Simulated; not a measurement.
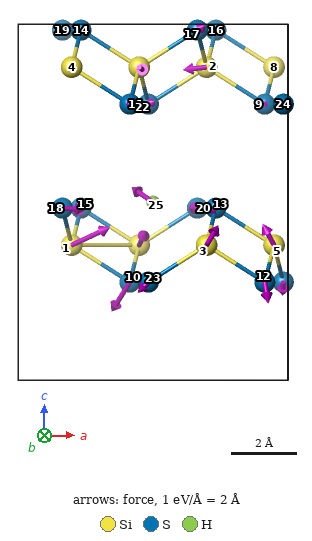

Starting geometry of a defect cell of composition Si$_{8}$HS$_{16}$ (cell charge −1) with the computed forces as purple arrows. The picture is a ball-and-stick view of the cell of the calculation (origin shifted), seen along the b axis.

Case: H interstitial, charge -1, atoms relaxed.

These are results of DFT PBE, scalar-relativistic, plane waves, PAW, not measurements. Set-up: plane-wave cutoff 420 eV; k-point mesh 2 × 2 × 2; occupations gaussian; smearing width 0.02 eV; mesh shifted by (0.5, 0.5, 0.5); no spin polarisation; atoms relaxed in a fixed cell; force threshold 0.02 eV/Å; at most 60 steps.

What follows when this structure is relaxed?

It isn't relaxed: the largest force vector, on a Si atom, is 0.72 eV/Å. The final displacements have little in common with the starting forces (cosine between the two patterns 0.02). After 32 accepted moves (34 points after the start) the energy has fallen by 2.310 eV per cell of the calculation. The largest force component goes from 0.61 to 0.01 eV/Å. The line search rejected the trial steps at points 7, 25 of the run, counted from 0. The H atom moves most: 1.76 Å along [−1 −1 −1]. Largest moves by element: H 1.76 Å, S 0.81 Å, Si 0.78 Å. The lattice vectors keep their values. Some distances before and after: H–Si 3.008 → 1.483 Å, S–Si 2.149 → 2.395 Å, Si–Si 2.796 → 2.944 Å, S–Si 2.149 → 2.076 Å. New near contacts form: H–Si (3.01 → 1.48 Å). Among the angles between lasting bonds that change: S–Si–S 114.9° → 174.0°, S–Si–S 115.1° → 92.6°, S–Si–S 115.1° → 105.0°. Cost: 4 min on 4 threads of Intel(R) Xeon(R) Platinum 8488C (Sapphire Rapids) (shared host), peak memory 1.7 GiB.

Limits of the set-up: the periodic images lie only 8.5 Å apart, so the values are limited by the cell's size; the cell is charged, on a uniform background, and energies carry no finite-size correction.
